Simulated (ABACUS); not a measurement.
**Electronic-structure run, with input and output: NaCl (part 2 of 2)**

The same run, continued: NaCl (Fm-3m, 2 atoms in the cell); Kohn-Sham DFT of a periodic cell, HCTH407, SSSP 1.3 efficiency PBE, no spin polarisation (ABACUS 3.10.1); cutoff 748.31 eV, fermi-dirac of 0.05 eV. The structure derives from a Materials Project entry. It belongs to a series of runs on one base structure; here: bands on the converged density.

Geometry of the input (Å; fractional positions):
```
0.0000  2.7941  2.7941
2.7941  0.0000  2.7941
2.7941  2.7941  0.0000
Cl 0.5000  0.5000  0.5000
Na 0.0000  0.0000  0.0000
```

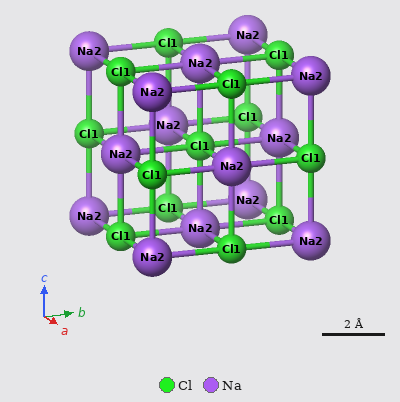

Fig. 1: The input geometry (ball-and-stick view of the cell 4 times as large as that of the calculation, set on its symmetry axes, seen slightly off an axis; atoms are numbered from 1 in the order of the input).

The program's output, continued
```
 Init Non-Local PseudoPotential table :
 Init Non-Local-Pseudopotential done.

                                     npwx = 2085

 Make real space PAO into reciprocal space.
       max mesh points in Pseudopotential = 729
     dq(describe PAO in reciprocal space) = 0.01
                                    max q = 894

 number of pseudo atomic orbitals for Cl is 2

 number of pseudo atomic orbitals for Na is 3
WARNING: norm of atomic wavefunction # 3 of atomic type Na is 0.99685, renormalized

 -------------------------------------------
 NONSELF-CONSISTENT
 -------------------------------------------
                                 init_chg = file
 try to read charge from file
 Read in the charge density: OUT.NaCl//NaCl-CHARGE-DENSITY.restart

 PW ALGORITHM --------------- ION=   1  ELEC=   1--------------------------------
 k(1/102) Iter steps (avg)=13 threshold=1e-07
 k(2/102) Iter steps (avg)=12 threshold=1e-07
 k(3/102) Iter steps (avg)=13 threshold=1e-07
 k(4/102) Iter steps (avg)=14 threshold=1e-07
 k(5/102) Iter steps (avg)=15 threshold=1e-07
 k(6/102) Iter steps (avg)=19 threshold=1e-07
 k(7/102) Iter steps (avg)=29 threshold=1e-07
 k(8/102) Iter steps (avg)=29 threshold=1e-07
 k(9/102) Iter steps (avg)=39 threshold=1e-07
 k(10/102) Iter steps (avg)=42 threshold=1e-07
 k(11/102) Iter steps (avg)=31 threshold=1e-07
 k(12/102) Iter steps (avg)=31 threshold=1e-07
 k(13/102) Iter steps (avg)=29 threshold=1e-07
 k(14/102) Iter steps (avg)=26 threshold=1e-07
 k(15/102) Iter steps (avg)=23 threshold=1e-07
 k(16/102) Iter steps (avg)=25 threshold=1e-07
 k(17/102) Iter steps (avg)=27 threshold=1e-07
 k(18/102) Iter steps (avg)=28 threshold=1e-07
 k(19/102) Iter steps (avg)=25 threshold=1e-07
 k(20/102) Iter steps (avg)=31 threshold=1e-07
 k(21/102) Iter steps (avg)=24 threshold=1e-07
 k(22/102) Iter steps (avg)=31 threshold=1e-07
 k(23/102) Iter steps (avg)=31 threshold=1e-07
 k(24/102) Iter steps (avg)=30 threshold=1e-07
 k(25/102) Iter steps (avg)=31 threshold=1e-07
 k(26/102) Iter steps (avg)=34 threshold=1e-07
[... levels at 26 k points of this process ...]

 Density error is 0.00000000000
                          Error Threshold = 1.00000000000e-07
----------------------------------------------------------
     Energy           Rydberg                 eV
----------------------------------------------------------
 E_KohnSham     -129.6346093265      -1763.7693448442
 E_KS(sigma->0) -129.6346093265      -1763.7693448442
 E_Harris       -129.6346093265      -1763.7693448442
 E_band         -17.5543901234       -238.8397305937
 E_one_elec     -80.9935771440       -1101.9741505612
 E_Hartree      45.5922638502        620.3145730821
 E_xc           -24.7885580517       -337.2656347065
 E_Ewald        -69.4447379810       -944.8441326586
 E_entropy(-TS) 0.0000000000         0.0000000000
 E_descf        0.0000000000         0.0000000000
 E_exx          0.0000000000         0.0000000000
 E_Fermi        0.3121148266         4.2465400723
----------------------------------------------------------

 charge density convergence is achieved
 final etot is -1763.7693448 eV
 EFERMI = 4.2465400723 eV

 STATE ENERGY(eV) AND OCCUPATIONS    NSPIN == 1
 1/26 kpoint (Cartesian) = 0.0000 0.0000 0.0000 (2085 pws)
       1       -48.3985      0.0196078
       2       -20.2462      0.0196078
       3       -20.2462      0.0196078
       4       -20.2462      0.0196078
       5       -11.5758      0.0196078
       6        1.12153      0.0196078
       7        1.12153      0.0196078
       8        1.12153      0.0196078
       9        7.11791    2.24926e-27
      10        12.6686    1.37785e-75
      11        12.6686    1.37785e-75
      12        12.6686    1.37784e-75
      13        14.6061        0.00000
      14        14.6061        0.00000
      15        17.2792        0.00000
      16        19.2128        0.00000
      17        19.2128        0.00000
      18        19.2128        0.00000

 2/26 kpoint (Cartesian) = 0.0000 0.017895 0.0000 (2037 pws)
       1       -48.3985      0.0196078
       2       -20.2468      0.0196078
       3       -20.2464      0.0196078
       4       -20.2464      0.0196078
       5       -11.5656      0.0196078
       6        1.05729      0.0196078
       7        1.10568      0.0196078
       8        1.10568      0.0196078
       9        7.22709    2.53318e-28
      10        12.5297    2.21865e-74
      11        12.7297    4.05703e-76
      12        12.7297    4.05702e-76
      13        14.4559        0.00000
      14        14.6388        0.00000
      15        17.5058        0.00000
      16        19.2754        0.00000
      17        19.2754        0.00000
      18        19.3408        0.00000

 3/26 kpoint (Cartesian) = 0.0000 0.035790 0.0000 (2029 pws)
       1       -48.3984      0.0196078
       2       -20.2487      0.0196078
       3       -20.2469      0.0196078
       4       -20.2469      0.0196078
       5       -11.5362      0.0196078
       6       0.883203      0.0196078
       7        1.06024      0.0196078
       8        1.06024      0.0196078
       9        7.53307    5.57180e-31
      10        12.1805    2.39079e-71
      11        12.9098    1.10738e-77
      12        12.9098    1.10738e-77
      13        14.0597    1.13903e-87
      14        14.7358        0.00000
      15        18.1169        0.00000
      16        19.4615        0.00000
      17        19.4615        0.00000
      18        19.6914        0.00000

 4/26 kpoint (Cartesian) = 0.0000 0.053685 0.0000 (2021 pws)
       1       -48.3983      0.0196078
       2       -20.2514      0.0196078
       3       -20.2477      0.0196078
       4       -20.2477      0.0196078
       5       -11.4911      0.0196078
       6       0.642468      0.0196078
       7       0.991177      0.0196078
       8       0.991177      0.0196078
       9        7.98214    7.00479e-35
      10        11.7398    1.60836e-67
      11        13.1996    3.36639e-80
      12        13.1996    3.36639e-80
      13        13.5316    4.40204e-83
      14        14.8932        0.00000
      15        18.9905        0.00000
      16        19.7627        0.00000
      17        19.7627        0.00000
      18        20.2049        0.00000

 5/26 kpoint (Cartesian) = 0.0000 0.071580 0.0000 (2009 pws)
       1       -48.3982      0.0196078
       2       -20.2544      0.0196078
       3       -20.2488      0.0196078
       4       -20.2488      0.0196078
       5       -11.4355      0.0196078
       6       0.380380      0.0196078
       7       0.906934      0.0196078
       8       0.906934      0.0196078
       9        8.50408    2.05049e-39
      10        11.2902    1.29406e-63
      11        12.9881    2.31299e-78
      12        13.5861    1.48056e-83
      13        13.5861    1.48056e-83
      14        15.1041        0.00000
      15        20.0369        0.00000
      16        20.1492        0.00000
      17        20.1492        0.00000
      18        20.8380        0.00000

 6/26 kpoint (Cartesian) = 0.0000 0.089475 0.0000 (2020 pws)
       1       -48.3980      0.0196078
       2       -20.2575      0.0196078
       3       -20.2500      0.0196078
       4       -20.2500      0.0196078
       5       -11.3756      0.0196078
       6       0.131714      0.0196078
       7       0.816902      0.0196078
       8       0.816902      0.0196078
       9        9.00925    8.39510e-44
      10        10.8760    5.12469e-60
      11        12.5463    1.59207e-74
      12        14.0546    1.26031e-87
      13        14.0546    1.26030e-87
      14        15.3572        0.00000
      15        20.5051        0.00000
      16        20.5051        0.00000
      17        21.1983        0.00000
      18        21.5510        0.00000

[... levels at 20 further k points ...]

 --------------------------------------------
 !FINAL_ETOT_IS -1763.769344844230 eV
 --------------------------------------------

 Output bands in file: OUT.NaCl/BANDS_1.dat
```

Standard output
```
ABACUS v3.10.1

               Atomic-orbital Based Ab-initio Computation at UStc                    Local thread limit: 96

 dft_functional readin is: GGA_XC_HCTH_407
 dft_functional in pseudopot file is: PBE
 Please make sure this is what you need
 dft_functional readin is: GGA_XC_HCTH_407
 dft_functional in pseudopot file is: PBE
 Please make sure this is what you need

%%%%%%%%%%%%%%%%%%%%%%%%%%%%%%%%%%%%%%%%%%%%%%%%%%%%%%%%%%%%%%%%%%%%%%%%%%%%%%%%%%%%%%%%%%%%%%%%%%%%%%%%%
 Warning: the number of valence electrons in pseudopotential > 1 for Na: [Ne] 3s1
 Pseudopotentials with additional electrons can yield (more) accurate outcomes, but may be less efficient.
 If you're confident that your chosen pseudopotential is appropriate, you can safely ignore this warning.
%%%%%%%%%%%%%%%%%%%%%%%%%%%%%%%%%%%%%%%%%%%%%%%%%%%%%%%%%%%%%%%%%%%%%%%%%%%%%%%%%%%%%%%%%%%%%%%%%%%%%%%%%

 UNIFORM GRID DIM        : 36 * 36 * 36
 UNIFORM GRID DIM(BIG)   : 50 * 50 * 50
 UNIFORM GRID DIM(DENSE) : 50 * 50 * 50
func,idGGA_XC_HCTH_407 164
 ---------------------------------------------------------
 ---------------------------------------------------------
 SPIN    KPOINTS         PROCESSORS  THREADS
 1       102             4           4
 ---------------------------------------------------------
 Use plane wave basis
 ---------------------------------------------------------
 ELEMENT NATOM       XC
 Cl      1
 Na      1
 ---------------------------------------------------------
 Initial plane wave basis and FFT box
 ---------------------------------------------------------
 -------------------------------------------
 NONSELF-CONSISTENT :
 -------------------------------------------
 START CHARGE      : file
 ITER       ETOT/eV          EDIFF/eV         DRHO
 DA1     -1.76376934e+03   0.00000000e+00   0.0000e+00
```

Results in brief

| quantity | value |
| --- | --- |
| outcome | converged |
| space group (tolerance 0.01 Å) | Fm-3m (225) |
| electrons treated | 16 |
| Fermi energy of the self-consistent step | 4.144 eV |
| gap on the band path | 6.00 eV |
| hardware | 4 threads of Intel Xeon @ 2.90GHz (Ice Lake), 64 GiB of memory available, shared host |
